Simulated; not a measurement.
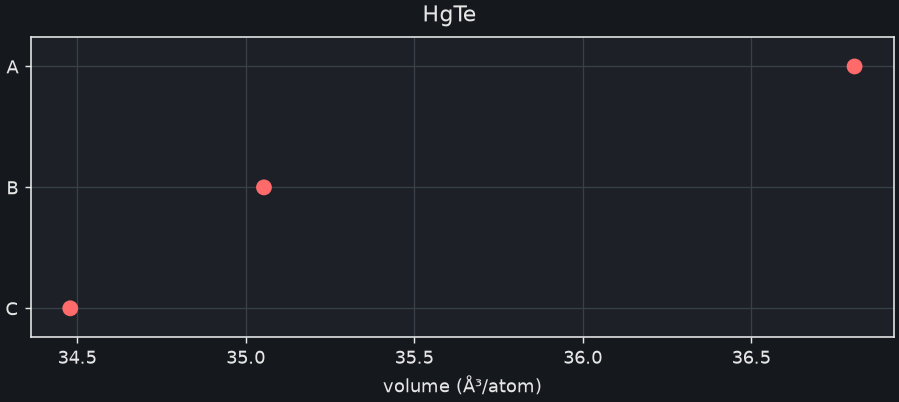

The picture above shows the volume by functional for HgTe, space group F-43m (No. 216). The labels are replaced by letters. In alphabetical order the cases are: PBE; PBE+D3(BJ); PBEsol.

The cell holds 2 atoms.

Method: volume and cell lengths of one structure relaxed by several density functionals; plane waves with PAW datasets, Γ-centred k mesh. All runs: no spin polarisation.

```tsv
setting	value
occupations	Gaussian
smearing width	0.1 eV
```

The space group named is that of the starting cell.

Question: Which letter stands for which functional?

Answer: A: PBE (36.8 Å³/atom); B: PBE+D3(BJ) (35.1 Å³/atom); C: PBEsol (34.5 Å³/atom).

Caveats: the gap is small or closes, and spin-orbit coupling could change it.

Run times: 3 of the runs behind this (inputs of 2 atoms) took 15 to 68 s of wall time each, on 1 to 2 threads of Arm Neoverse V1. The hosts were shared with other jobs. The program was a development build.
